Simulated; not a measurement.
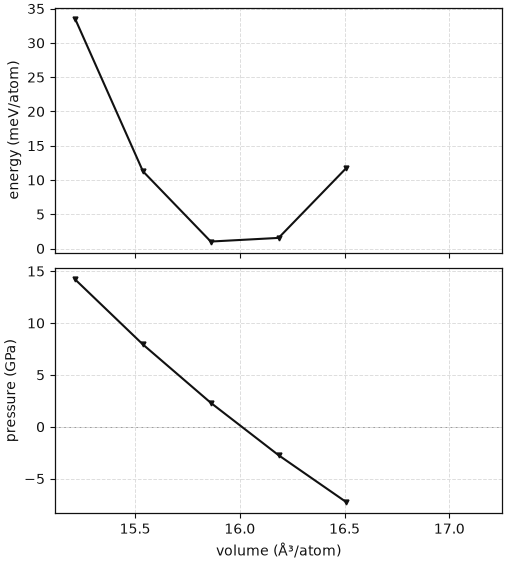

The figure shows the energy and pressure against volume for TaRu, space group Pm-3m (No. 221).

Cell as given: a = 3.187 Å, b = 3.187 Å, c = 3.187 Å, α = 90.00°, β = 90.00°, γ = 90.00°; 2 atoms.

Calculation: plane-wave DFT, no spin polarisation; energies at scaled volumes of the given cell, shape and fractions fixed, counted from the fit's minimum, third-order Birch-Murnaghan fit. Level: PBE.

```json
{"setting": "k mesh", "value": "8×8×8"}
{"setting": "occupations", "value": "Fermi–Dirac"}
{"setting": "smearing width", "value": "0.05 eV"}
{"setting": "potentials", "value": "built-in PAW"}
{"setting": "wave cutoff", "value": "420 eV"}
{"setting": "density cutoff", "value": "1680 eV"}
```

The points at volume 16.83 Å³/atom and 17.16 Å³/atom are left out of the plot. What values does the calculation give there?

```csv
volume (Å³/atom),energy (meV/atom),pressure (GPa)
16.83,30.64,-11.34
17.16,57.29,-14.98
```

The PBE equation of state behind this (2 atoms in its input) needed 3.6 s of wall time on 2 threads of Intel Xeon 6975P-C (Granite Rapids). The host was shared with other jobs. The program was a development build.
